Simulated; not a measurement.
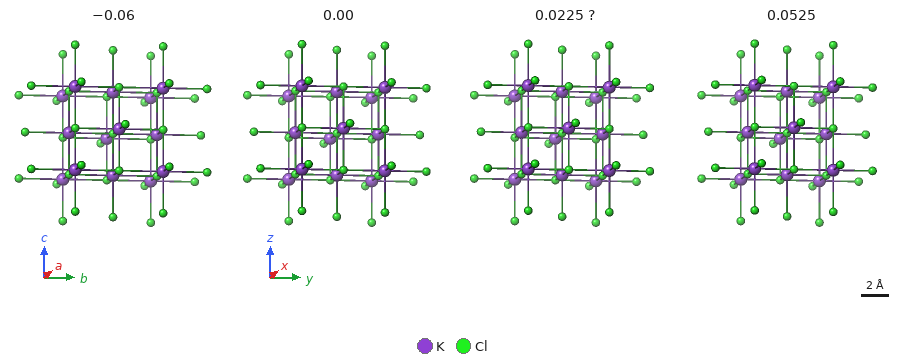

Crystalline KCl (Fm-3m): the cell is strained along x and oppositely along y, with the atoms kept at their fractional coordinates. x, y and z are the Cartesian axes of the input. Style: ball-and-stick. Shown: the conventional cell (4 times the calculation's cell), along the a axis, with a slight tilt. Lengths and directions refer to the drawn axes.

Theory: DFT r2SCAN, scalar-relativistic, plane waves, PAW. Set-up: plane-wave cutoff 500 eV; k-point mesh 6 × 6 × 6; occupations gaussian; smearing width 0.05 eV; no spin polarisation. Energies (free energies at the smearing named) are counted from the cell as listed in its source, which wasn't relaxed.

| strain | ΔE (meV/atom) |
| --- | --- |
| −0.0600 | 28.4 |
| −0.0300 | 6.8 |
| 0.0000 | 0.0 |
| 0.0075 | 0.4 |
| 0.0150 | 1.7 |
| 0.0225 | ? |
| 0.0375 | 10.7 |
| 0.0450 | 15.6 |
| 0.0525 | 21.5 |

Question: Estimate the missing energy from the other rows, and compare with the calculation.

Answer: A straight line between the two neighbours gives 4.7 meV/atom. A cubic through the four nearest rows (0.0075, 0.0150, 0.0375, 0.0450) gives, with Lagrange weights, (−0.3000)(0.4) + (1.0000)(1.7) + (0.5000)(10.7) + (−0.2000)(15.6) = 3.8 meV/atom. The calculation gives 3.8 meV/atom, so the cubic is right to the digits shown and the straight line 0.9 meV/atom too high, as the curve bends upwards here.

The whole profile:

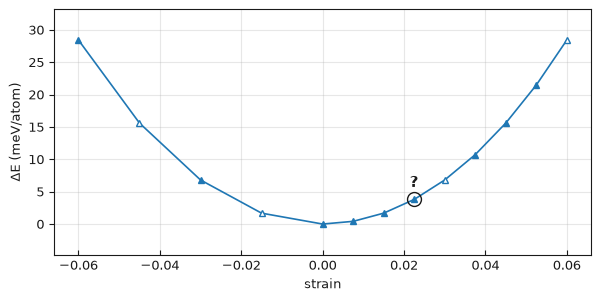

Cost: 9 of the runs behind this (r2SCAN single point; inputs of 2 atoms) took 5 to 9.5 s of wall time each (median 7.9 s), on one thread of Arm Neoverse V1. Launch command: `dft run input.yaml --threads 1 --pin off --max-ram 2560MiB --backend cpu --events-out ev --progress --plain --runs-dir out`. The hosts were shared, so the times are rough. The program was a development build.
